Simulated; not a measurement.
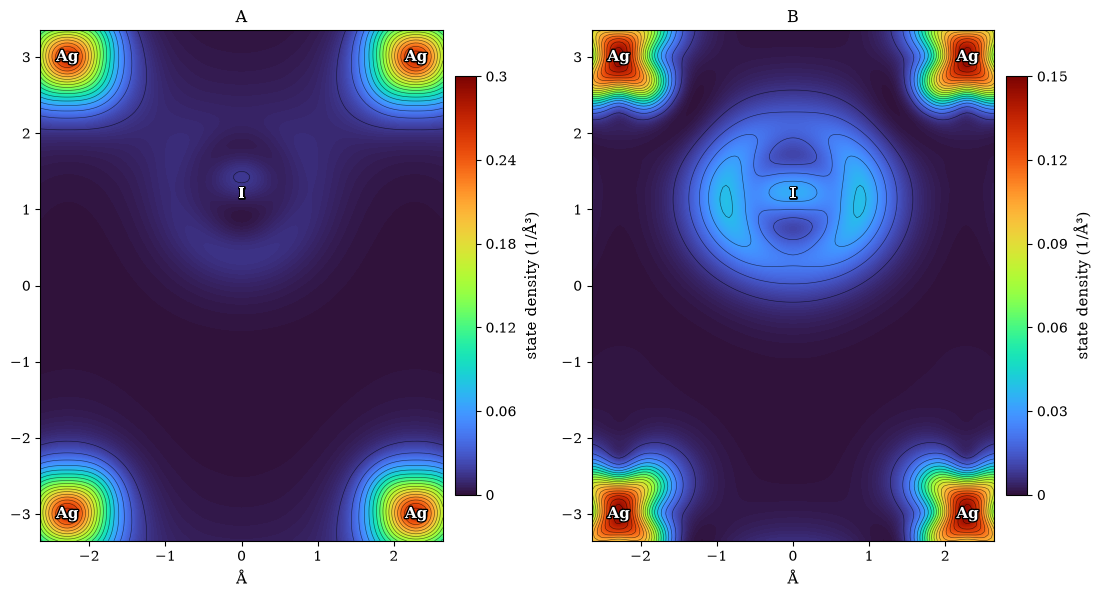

AgI: densities of the states in two energy windows, on the (010) plane of the conventional cell.

Space group P4/nmm. Spin-orbit coupling, left out here, splits and shifts the levels of such heavy elements, by tenths of an eV up to several eV.

Theory: DFT PBE, scalar-relativistic, plane waves, PAW.

In a PAW calculation such maps are meaningful between the atoms, not at the nuclei.

> Match the panels to the energy ranges (zero at the valence-band maximum): −4.7 to −3.1 eV and −0.6 to 0.0 eV.

Panel A: −4.7 to −3.1 eV, the lower third of the upper valence band, mainly Ag 4d (65 %) and I 5p (30 %).
Panel B: −0.6 to 0.0 eV, the top of the valence band, mainly I 5p (75 %) and Ag 4d (25 %).
The characters are Löwdin shares on a minimal set of atomic orbitals.

Cost: of two timed runs behind this (inputs of 4 atoms), the shorter took 9.8 s of wall time and the longer 32 s, on one thread of Intel Xeon Platinum 8375C (Ice Lake). The hosts were shared, and the program was a development build.
